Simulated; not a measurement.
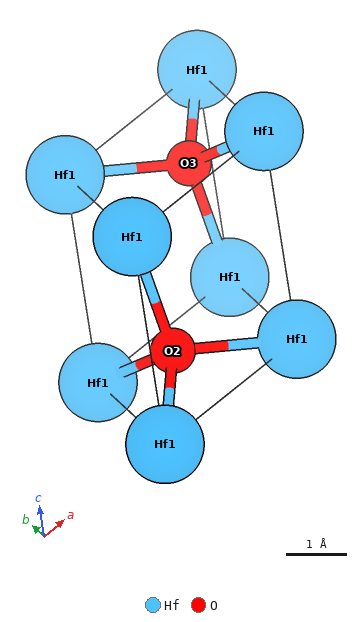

Fig. 1: The structure (ball-and-stick view of the reduced cell, seen slightly off an axis; atoms are numbered from 1 in the order of the input). An atom can appear more than once, as a periodic image. Near neighbours in the periodic cell (some may lie outside the picture): Hf has 8 O at 2.20 to 2.23 Å; O has 4 Hf at 2.20 to 2.23 Å.

## Two runs on HfO$_{2}$

System: HfO$_{2}$ (3 atoms in the cell).
Method of the first run: DFT r2SCAN, scalar-relativistic, plane waves, PAW, no spin polarisation.

The structure derives from an entry of the Crystallography Open Database. Text and figures count atoms from 1; the logs count them from 0 in places.

### Input file, the first run
```yaml
crystal:
  lattice:
    - [-0.025575, 2.5575, 2.5575]
    - [2.5575, -0.025575, 2.5575]
    - [2.531925, 2.531925, 0.0]
  atoms:
    - { symbol: Hf, position: [0.0, 0.0, 0.0] }
    - { symbol: O, position: [0.25, 0.25, 0.25] }
    - { symbol: O, position: [0.75, 0.75, 0.75] }
basis:
  ecutwfc: 500
kpoints:
  mp_grid: { grid: [8, 8, 8] }
hamiltonian:
  xc: r2scan
scf:
  occupations: { method: gaussian, width: 0.05 }
output:
  forces: true
  stress: true
  eigenvalues: true
```

Launched with:
```bash
dft run input.yaml --threads 1 --pin off --max-ram 2560MiB --backend cpu --events-out ev --progress --plain --runs-dir out
```

Hardware: 1 thread of Arm Neoverse V1, 24 GiB of memory available, shared host.

### Output, shortened to warnings, some set-up lines, iterations and results (the first run)
```
Basis set: ecut = 500 eV, 873 PW (Γ), exchange–correlation on 108×108×108 points (64 copies of the dense FFT grid, shifted against one another)
Symmetry: 8 space group operations
k-points: 95 of 512
Initial density: superposition of atomic densities (neutral atoms: chi_scale 0, normalization atom), corrected by the library's trained network
[...]
SCF iter   1: F=—  HF=-16876.101127 eV  |F-HF|=—  |Δ(HF+E_count)|=         —  Δρ=1.18e-2  dr2=4.37e-2  dr2_τ=2.19e-1  ethr=1.77e-3  ⟨swp⟩=4.7  Hψ=8073  notcnv=0
SCF iter   2: F=—  HF=-16876.157245 eV  |F-HF|=—  |Δ(HF+E_count)|=   5.61e-2  Δρ=6.45e-3  dr2=4.49e-3  dr2_τ=2.82e-3  ethr=1.15e-4  ⟨swp⟩=2.0  Hψ=5134  notcnv=0
SCF iter   3: F=—  HF=-16876.157359 eV  |F-HF|=—  |Δ(HF+E_count)|=   1.14e-4  Δρ=2.44e-3  dr2=1.04e-3  dr2_τ=1.43e-4  ethr=1.18e-5  ⟨swp⟩=2.0  Hψ=3680  notcnv=0
SCF iter   4: F=—  HF=-16876.157780 eV  |F-HF|=—  |Δ(HF+E_count)|=   4.21e-4  Δρ=1.52e-3  dr2=4.81e-4  dr2_τ=9.71e-5  ethr=2.73e-6  ⟨swp⟩=2.0  Hψ=3895  notcnv=0
SCF iter   5: F=—  HF=-16876.157610 eV  |F-HF|=—  |Δ(HF+E_count)|=   1.71e-4  Δρ=2.83e-4  dr2=2.25e-5  dr2_τ=1.85e-6  ethr=1.27e-6  ⟨swp⟩=2.0  Hψ=3415  notcnv=0
SCF iter   6: F=—  HF=-16876.157608 eV  |F-HF|=—  |Δ(HF+E_count)|=   1.64e-6  Δρ=8.16e-5  dr2=2.03e-6  dr2_τ=2.51e-7  ethr=5.93e-8  ⟨swp⟩=2.0  Hψ=3946  notcnv=0
SCF iter   7: F=—  HF=-16876.157608 eV  |F-HF|=—  |Δ(HF+E_count)|=   2.11e-7  Δρ=2.36e-5  dr2=1.42e-7  dr2_τ=8.00e-9  ethr=5.33e-9  ⟨swp⟩=2.0  Hψ=2719  notcnv=0
SCF iter   8: F=-16876.157608 eV  HF=-16876.157608 eV  |F-HF|=4.07e-10  |Δ(HF+E_count)|=   1.73e-9  Δρ=2.30e-6  dr2=1.31e-9  dr2_τ=1.31e-10  ethr=2.63e-10  ⟨swp⟩=4.0  Hψ=7905 …
SCF 1 converged in 8 iterations: F = -16876.157608 eV  dr2 = 1.31e-9
SCF converged after 8 iterations
Free energy (F): -16876.157608 eV
Harris-Foulkes:  -16876.157608 eV  (|F-HF|=4.07e-10)
Internal energy: -16876.157608 eV  (E = F + TS)
E sigma→0 (E₀):  -16876.157608 eV
Fermi energy:    17.269686 eV
--- Per-component energies (eV) ---
  E_band       = 3.268721
  E_kinetic    = 771.786931
  E_local      = -5814.140393  (includes V_loc(G=0)·N_el)
  E_nonlocal   = -1153.053108
  E_hartree    = 2661.495326
  E_xc         = -430.258580
  E_vxc        = -504.188677  (∫ρ·V_xc dr)
  E_paw        = -7270.307798  (= ΣΔE_a)
  E_vpaw       = 1352.322339  (= ΣTr[D̂ρ^β])
  E_aug_tail   = 0.002120  (compensation charges beyond the density's cutoff)
  E_vtau       = 27.548779  (kinetic-family band-sum trace: ∫τ·v_τ [+ j·A + Jᵃ·Aᵃ] dr)
  E_ewald      = -5641.939746
  E_core_change = 0.257640  (= ΣΔE_core)
  E_smearing   = -0.000000  (= −TS)
  E_closure    = 0.000000  (closes the sum)
  Σ components = -16876.157608   (vs F -16876.157608, Δ=0.00e0)
--- Forces (eV/Å), atoms counted from 1 ---
  atom   1  Hf    -0.00000000    -0.00000000    -0.00000000
  atom   2  O     -0.00000000     0.00000000     0.11387738
  atom   3  O      0.00000000    -0.00000000    -0.11387738
  max |Σ_I F_I| component: 1.39e-17 eV/Å
--- Stress (GPa, compression-positive) ---
       -8.308031       1.652029       0.000000
        1.652029      -8.308031       0.000000
        0.000000       0.000000      -8.324874
  P = ⅓ Tr σ = -8.3136 GPa (-83.136 kbar)
```

The input of the second run differs as follows (lines with − go, lines with + come):
```diff
-    - [-0.025575, 2.5575, 2.5575]
-    - [2.5575, -0.025575, 2.5575]
-    - [2.531925, 2.531925, 0.0]
+    - [0.01918125, 2.5575, 2.5575]
+    - [2.5575, 0.01918125, 2.5575]
+    - [2.57668125, 2.57668125, 0.0]
+  write_density: true
+  write_potential: true
+  elf: true
+  volumetric_format: npy
```

Predict how the results change.

With the same functional and potentials, the second run lies 0.48 meV per atom lower. The largest force goes from 0.114 to 0.085 eV/Å. The SCF takes 7 iterations against 8.

### Output, shortened to warnings, some set-up lines, iterations and results (the second run)
```
Basis set: ecut = 500 eV, 873 PW (Γ), exchange–correlation on 108×108×108 points (64 copies of the dense FFT grid, shifted against one another)
Symmetry: 8 space group operations
k-points: 95 of 512
Initial density: superposition of atomic densities (neutral atoms: chi_scale 0, normalization atom), corrected by the library's trained network
[...]
SCF iter   1: F=—  HF=-16876.102578 eV  |F-HF|=—  |Δ(HF+E_count)|=         —  Δρ=1.18e-2  dr2=4.37e-2  dr2_τ=2.19e-1  ethr=1.77e-3  ⟨swp⟩=4.7  Hψ=8066  notcnv=0
SCF iter   2: F=—  HF=-16876.158679 eV  |F-HF|=—  |Δ(HF+E_count)|=   5.61e-2  Δρ=6.44e-3  dr2=4.47e-3  dr2_τ=2.81e-3  ethr=1.15e-4  ⟨swp⟩=2.0  Hψ=5133  notcnv=0
SCF iter   3: F=—  HF=-16876.158795 eV  |F-HF|=—  |Δ(HF+E_count)|=   1.16e-4  Δρ=2.44e-3  dr2=1.03e-3  dr2_τ=1.42e-4  ethr=1.18e-5  ⟨swp⟩=2.0  Hψ=3676  notcnv=0
SCF iter   4: F=—  HF=-16876.159219 eV  |F-HF|=—  |Δ(HF+E_count)|=   4.24e-4  Δρ=1.52e-3  dr2=4.83e-4  dr2_τ=9.64e-5  ethr=2.72e-6  ⟨swp⟩=2.0  Hψ=3895  notcnv=0
SCF iter   5: F=—  HF=-16876.159048 eV  |F-HF|=—  |Δ(HF+E_count)|=   1.71e-4  Δρ=2.82e-4  dr2=2.23e-5  dr2_τ=1.84e-6  ethr=1.27e-6  ⟨swp⟩=2.0  Hψ=3416  notcnv=0
SCF iter   6: F=—  HF=-16876.159047 eV  |F-HF|=—  |Δ(HF+E_count)|=   1.10e-6  Δρ=7.77e-5  dr2=1.85e-6  dr2_τ=2.03e-7  ethr=5.88e-8  ⟨swp⟩=2.0  Hψ=3810  notcnv=0
SCF iter   7: F=-16876.159047 eV  HF=-16876.159047 eV  |F-HF|=2.80e-8  |Δ(HF+E_count)|=   1.44e-7  Δρ=1.78e-5  dr2=7.21e-8  dr2_τ=5.45e-9  ethr=2.63e-10  ⟨swp⟩=6.3  Hψ=14417  …
SCF 1 converged in 7 iterations: F = -16876.159047 eV  dr2 = 7.21e-8
SCF converged after 7 iterations
Free energy (F): -16876.159047 eV
Harris-Foulkes:  -16876.159047 eV  (|F-HF|=2.80e-8)
Internal energy: -16876.159047 eV  (E = F + TS)
E sigma→0 (E₀):  -16876.159047 eV
Fermi energy:    17.268982 eV
--- Per-component energies (eV) ---
  E_band       = 3.234883
  E_kinetic    = 771.772507
  E_local      = -5813.947667  (includes V_loc(G=0)·N_el)
  E_nonlocal   = -1153.055946
  E_hartree    = 2661.383361
  E_xc         = -430.255196
  E_vxc        = -504.183625  (∫ρ·V_xc dr)
  E_paw        = -7270.302825  (= ΣΔE_a)
  E_vpaw       = 1352.325902  (= ΣTr[D̂ρ^β])
  E_aug_tail   = 0.002079  (compensation charges beyond the density's cutoff)
  E_vtau       = 27.548436  (kinetic-family band-sum trace: ∫τ·v_τ [+ j·A + Jᵃ·Aᵃ] dr)
  E_ewald      = -5642.013000
  E_core_change = 0.257640  (= ΣΔE_core)
  E_smearing   = -0.000000  (= −TS)
  E_closure    = -0.000000  (closes the sum)
  Σ components = -16876.159047   (vs F -16876.159047, Δ=0.00e0)
--- Forces (eV/Å), atoms counted from 1 ---
  atom   1  Hf     0.00000000    -0.00000000     0.00000000
  atom   2  O      0.00000000    -0.00000000    -0.08536363
  atom   3  O     -0.00000000     0.00000000     0.08536363
  max |Σ_I F_I| component: 4.34e-19 eV/Å
--- Stress (GPa, compression-positive) ---
       -8.360152      -1.238128      -0.000000
       -1.238128      -8.360152      -0.000000
       -0.000000      -0.000000      -8.369631
  P = ⅓ Tr σ = -8.3633 GPa (-83.633 kbar)
```

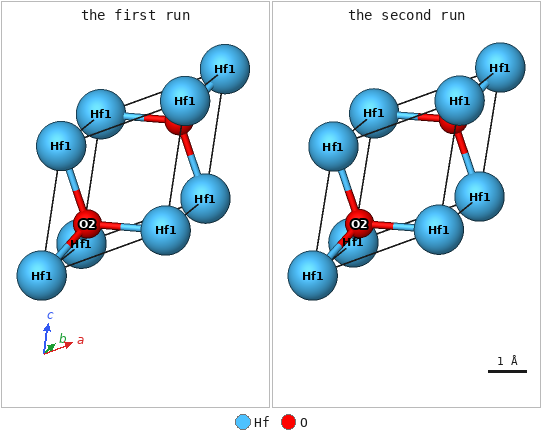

Fig. 2: The two input geometries at one scale (ball-and-stick view of the reduced cell, seen slightly off an axis). No atom moves by more than 0.005 Å relative to the cell. The drawn cell changes at constant volume: a 3.581 → 3.644 Å (+1.8 %), b = c stay at 3.617 Å, α 60.7° → 59.5°, β 60.3° → 59.8°, γ 60.3° → 59.8°. Among the contacts that change: Hf–O 2.230 → 2.204 Å, Hf–O 2.200 → 2.226 Å.

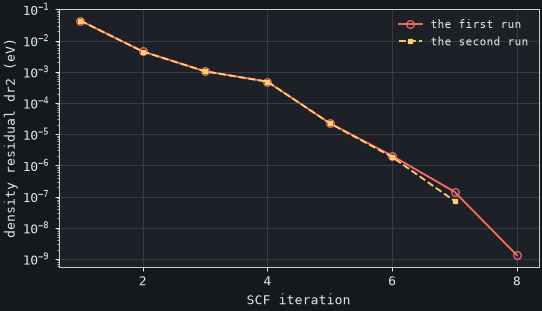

Fig. 3: Convergence of the two runs: density residual dr2 against the SCF iteration. The first run takes 8 iterations in all, and the second run takes 7.

### The two runs side by side

| quantity | the first run | the second run |
| --- | --- | --- |
| outcome | converged | converged |
| free energy per atom (eV) | −5625.3859 | −5625.3863 |
| gap on the mesh (eV) | 4.21 | 4.21 |
| pressure (GPa) | −8.31 | −8.36 |
| largest force (eV/Å) | 0.114 | 0.085 |
| SCF iterations | 8 | 7 |
| irreducible k-points | 95 | 95 |
| plane waves at Γ | 873 | 873 |
| wall time (shared host) | 10 s | 13 s |

For both runs: Spin–orbit coupling is left out, which matters for Hf. For the first run: The cell is under a tension of 8.3 GPa at this level, so it is not at its volume of zero pressure. For the second run: The cell is under a tension of 8.4 GPa at this level, so it is not at its volume of zero pressure.
